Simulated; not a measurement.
Input structure:

```
Cu
1.0
     2.89018    0.00000    0.00000
     0.00000    2.89018    0.00000
     0.00000    0.00000    2.72001
Cu
2
Direct
  0.00000 0.00000 0.00000
  0.50000 0.50000 0.50000
```

> What does this file describe?

The element is copper. Its lattice is body-centred tetragonal, its space group I4/mmm (No. 139). The cell holds two atoms. Numbers of contacts at bonding distance: Cu 10. Some metal-metal contacts may not be counted.

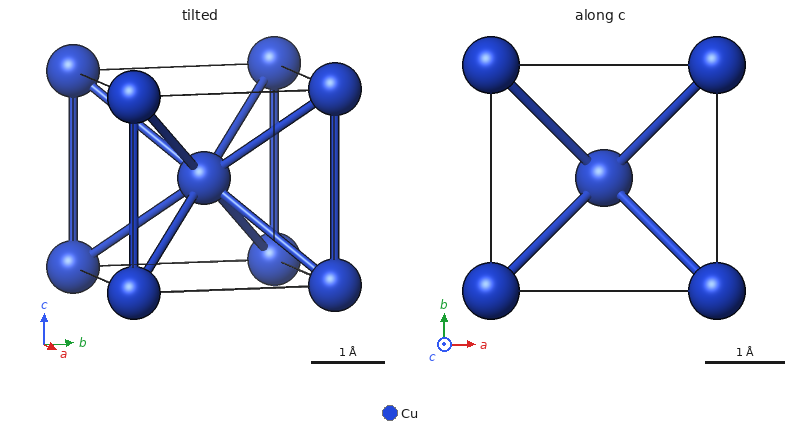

Crystal structure, ball-and-stick style, seen slightly off an axis and along the c axis. Thin lines show the conventional unit cell, with boundary atoms drawn in all their periodic places.

Origin of the cell: a structure listed in the Materials Project. Earlier steps of the study, as a rule a relaxation of our own, may have changed the cell and positions, so they can lie some per cent off the listed ones. It went into a calculation with the program.

Run time: the PBEsol single point behind this (8 atoms in its input) took 63 s of wall time on 2 threads of Intel Xeon Platinum 8259CL (Skylake/Cascade Lake), with a peak memory of 2.1 GiB. The host was shared, so the time is rough. The program was a development build.
